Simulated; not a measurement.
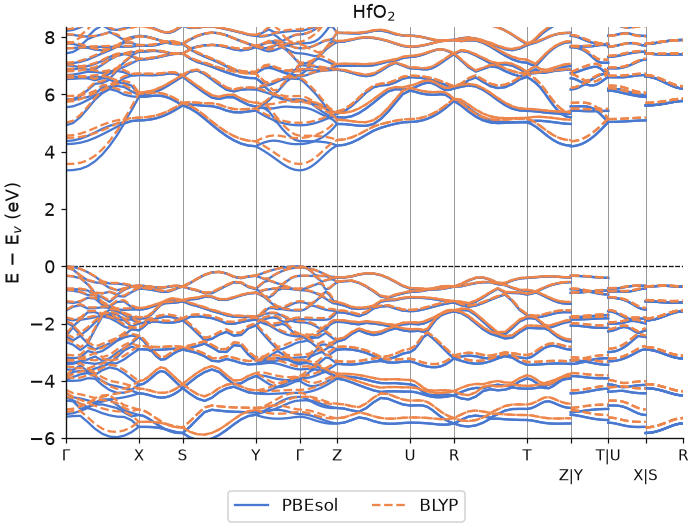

Band structures of HfO2, space group Pnma, 12 atoms in the cell (a = 5.56 Å, b = 3.33 Å, c = 6.50 Å, α = 90.00°, β = 90.00°, γ = 90.00°), by two methods on the same cell. Each is counted from its own valence-band top.

How do the methods compare?

Answer. PBEsol gives a gap of 3.35 eV along the path and BLYP gives a gap of 3.57 eV along the path. Over the top 3 filled bands the two differ by 0.01 eV on average.

Settings. PBEsol: built-in PAW, no spin polarisation, no spin-orbit coupling, 5×8×4 k mesh, 420 eV cutoff, Fermi-Dirac smearing of 0.05 eV. BLYP: built-in PAW, no spin polarisation, no spin-orbit coupling, 4×6×3 k mesh, 420 eV cutoff, Fermi-Dirac smearing of 0.05 eV.

In reduced coordinates of the cell that was run, X is (0, −0.5, 0), S is (−0.5, −0.5, 0), Y is (−0.5, 0, 0), Z is (0, 0, −0.5), U is (0, −0.5, −0.5), R is (−0.5, −0.5, −0.5) and T is (−0.5, 0, −0.5). The cell is at −6 GPa in PBEsol and 11 GPa in BLYP. Spin-orbit coupling is left out, which matters for Hf. The PAW data sets were made with another functional. LDA, GGA and most meta-GGA functionals understate gaps. The usual form of HfO2 is monoclinic.

Wall-clock times with 12 atoms in the input: BLYP band structure, 19 s on 4 threads of Arm Neoverse V2; PBEsol band structure, 43 s on 4 threads of Intel Xeon at 2.7 GHz. Launch command: `dft run input.yaml --threads 4 --pin off --max-ram 11264MiB --backend cpu --events-out ev --progress --plain --runs-dir out`. This isn't a like-for-like benchmark. The hosts were shared, and the program was a development build.
